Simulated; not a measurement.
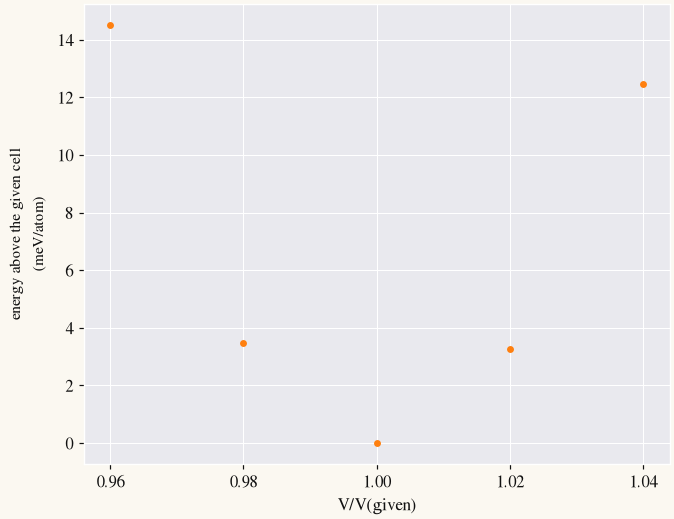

The figure shows the energy above the given cell against V/V(given) for Te₂Ru, space group Pnnm (No. 58).

The given structure:
```
CELL_PARAMETERS angstrom
5.28246 0.00000 0.00000
0.00000 6.40935 0.00000
0.00000 0.00000 4.02411
ATOMIC_POSITIONS crystal
Te 0.22042 0.36628 0.00000
Te 0.77958 0.63372 0.00000
Te 0.72042 0.13372 0.50000
Te 0.27958 0.86628 0.50000
Ru 0.00000 0.00000 0.00000
Ru 0.50000 0.50000 0.50000
```

Computed with an electronic-structure code: plane-wave density functional theory, PAW datasets, Gaussian smearing 0.05 eV: equation of state, the given zero-pressure cell scaled in volume with shape and atoms relaxed (as far as symmetry leaves them free). Level: PBE with D4, collinear spin. The state reached is without moments.

- exact exchange fraction: 0
- fraction rule: fixed
- exchange screening: 0 1/Å
- wave cutoff: 420 eV
- k mesh: 4×4×6

V(given) is 22.71 Å³/atom.

From this curve and the settings, what does the calculation give for the pressure at the same points?

The pressure falls from 5.34 GPa at V/V(given) 0.96 to −4.22 GPa at 1.04, and changes sign near 1.00.

```
V/V(given)  pressure (GPa)
      0.96            5.34
      0.98            2.51
      1.00           -0.01
      1.02           -2.24
      1.04           -4.22
```

Keep in mind: a gap on the mesh alone may be smaller or close between its points; a switch of the dispersion coefficients is near; no spin-orbit coupling, which matters for these elements; in some of the runs the starting moments died away.

Timing: 5 of the runs behind this (inputs of 6 atoms) took 56 to 59 s of wall time each (median 57 s), on 4 threads of Arm Neoverse V1. Launch command: `dft run input.yaml --threads 4 --pin off --max-ram 8192MiB --backend cpu --events-out ev --progress --plain --runs-dir out`. The hosts were shared, and the program was a development build.
